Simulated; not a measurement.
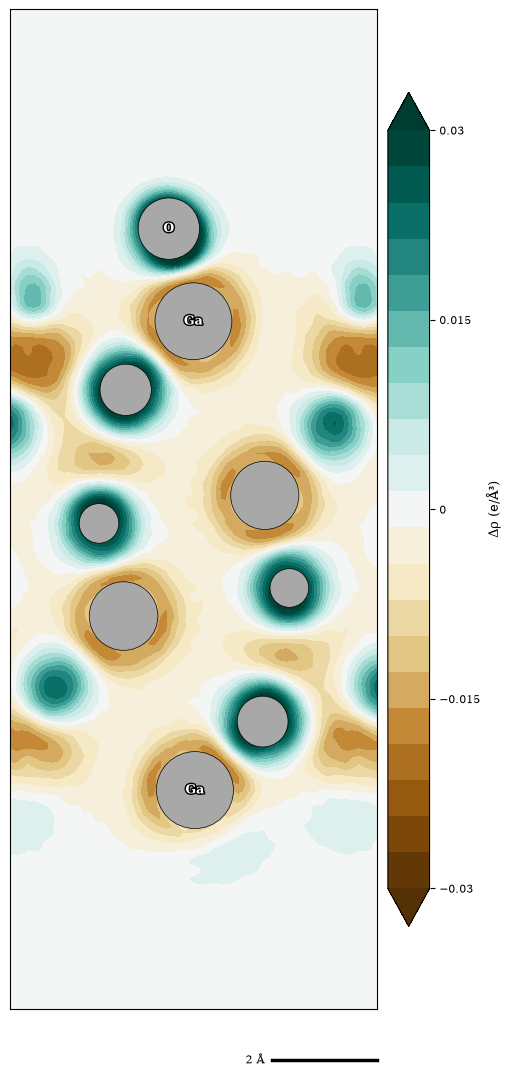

Ga2O3 (slab). Difference of the valence pseudo-densities of two functionals at the same geometry, on the (100) plane of the calculation cell, a cut from vacuum to vacuum: one of PBEsol and r2SCAN less the other.

Both computed with an electronic-structure code (plane waves, PAW), on the same k-point mesh. Grey discs cover the atomic cores.

Question: Which was subtracted from which, and what does the map show?

Answer: It is r2SCAN less PBEsol. Against PBEsol, r2SCAN gives less density around Ga (−0.011 e/Å³ on average at 1.0 Å from the nucleus), more density around O (+0.016 e/Å³ on average at 0.7 Å from the nucleus) and a change of −0.004 e/Å³ at the midpoint of Ga–O.

Time and hardware: of two timed runs behind this, the shorter took 74 s of wall time and the longer 1.8 min, on 2 threads of Intel Xeon 6975P-C (Granite Rapids). Shared hosts; development build.
